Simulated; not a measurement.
The structure in question:

```yaml
crystal:
  lattice:
    - [3.90445, 0.00000, 0.00000]
    - [-1.95223, 3.38135, 0.00000]
    - [0.00000, 0.00000, 14.90157]
  atoms:
    - { symbol: Si, position: [0.66667, 0.33333, 0.08100] }
    - { symbol: Si, position: [0.66667, 0.33333, 0.51389] }
    - { symbol: Si, position: [0.33333, 0.66667, 0.73034] }
    - { symbol: Si, position: [0.33333, 0.66667, 0.29744] }
    - { symbol: Ge, position: [0.66667, 0.33333, 0.78479] }
    - { symbol: Ge, position: [0.66667, 0.33333, 0.35190] }
    - { symbol: Ge, position: [0.33333, 0.66667, 0.56834] }
    - { symbol: Ge, position: [0.33333, 0.66667, 0.13545] }
```

Question: Characterise the structure given above.

Answer: Its composition is SiGe. It belongs to space group P3m1 (No. 156) and has a primitive hexagonal lattice. The cell has 8 atoms, namely 4 Si, 4 Ge. Numbers of contacts at bonding distance: Si 3 to 4 (mean 3.8) and Ge 3 to 4 (mean 3.8). The contacts within bonding distance build SiGe layers parallel to (001).

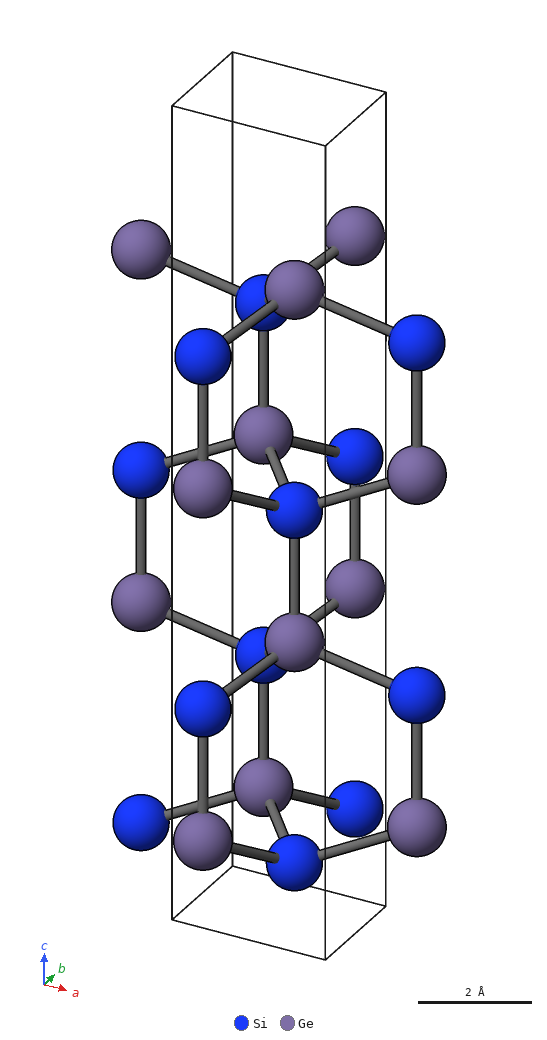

The figure gives a ball-and-stick picture of the atoms, viewed slightly off an axis. The wireframe shows the conventional unit cell. Bonds that leave the box are completed with the atoms at their other ends.

The initial geometry was a structure listed in the Materials Project. The crystal was then opened or pressed together across a cut. An electronic-structure calculation with the program was run on it.

At this level of theory the cell isn't at rest (forces up to 0.6 eV/Å), so its distances can differ from those at equilibrium, the more so the softer the solid.

The r2SCAN single point behind this (8 atoms in its input) took 31 s (wall time) on 2 threads of Intel Xeon at 2.5 GHz (Skylake/Cascade Lake), with a peak memory of 0.89 GiB. The command was `dft run input.yaml --threads 2 --pin off --max-ram 5120MiB --backend cpu --events-out ev --progress --plain --runs-dir out`. The host was shared, and the program was a development build.
